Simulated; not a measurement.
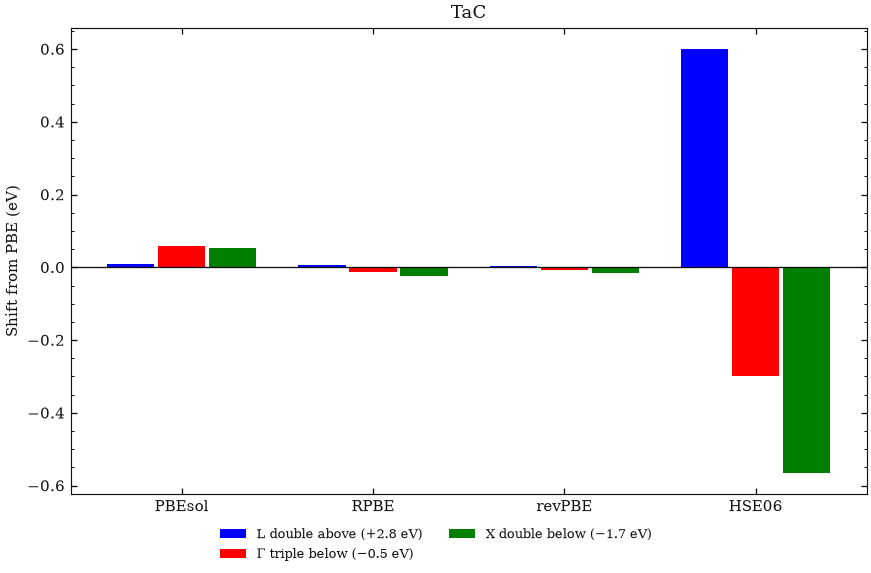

Levels near the Fermi level of rocksalt TaC, space group Fm-3m, 2 atoms in the primitive cell (cubic a = 4.446 Å), a metal, by five methods on one cell, as shifts from PBE. Each level is counted from the Fermi level of its run and named by k point, degeneracy (spin aside) and side; the legend gives its PBE energy. The cell is at 7 GPa in PBE.

Question: Which method departs most from PBE, and how?

Answer: HSE06: it moves L double above by +0.60 eV, Γ triple below by −0.30 eV and X double below by −0.56 eV. Exact exchange pushes filled levels down from the Fermi level and so widens the occupied bands. At these levels the other methods stay within 0.06 eV of PBE.

```
method  L double above (eV)  Γ triple below (eV)  X double below (eV)
   PBE                 2.81                −0.45                −1.73
PBEsol                 2.81                −0.39                −1.68
  RPBE                 2.81                −0.47                −1.75
revPBE                 2.81                −0.46                −1.75
 HSE06                 3.40                −0.75                −2.30
```

Settings. PBE: built-in PAW, 10×10×10 k mesh in the self-consistent step, 420 eV cutoff, Fermi-Dirac smearing of 0.05 eV. PBEsol: built-in PAW, 10×10×10 k mesh, 420 eV cutoff, Fermi-Dirac smearing of 0.05 eV. RPBE: built-in PAW, 10×10×10 k mesh, 420 eV cutoff, Fermi-Dirac smearing of 0.05 eV. revPBE: built-in PAW, 10×10×10 k mesh, 420 eV cutoff, Fermi-Dirac smearing of 0.05 eV. HSE06: built-in PAW, 6×6×6 k mesh, 420 eV cutoff, Fermi-Dirac smearing of 0.05 eV. No run carries moments or holds spin-orbit coupling.

Spin-orbit coupling is left out, which matters for Ta. PBEsol, RPBE, revPBE and HSE06: the PAW data sets were made with another functional. HSE06: the k mesh is coarse, so the values aren't converged, least of all with exact exchange. The meshes or smearings differ, which moves the Fermi levels by some hundredths of an eV or more.

Cost: 5 timed runs behind this (inputs of 2 atoms) needed 0.6 to 80 s of wall time each (median 1.4 s), on 2 threads of Arm Neoverse V1 or Arm Neoverse V2. Of these: revPBE single point, 0.6 s; PBEsol band structure, 1.4 s; RPBE band structure, 1.4 s; HSE06 band structure, 80 s. Launch command of the longest: `dft run input.yaml --threads 2 --pin off --max-ram 5632MiB --backend cpu --events-out ev --progress --plain --runs-dir out`. Each time covers all that its run computed. The hosts were shared, so the times are rough. The program was a development build.
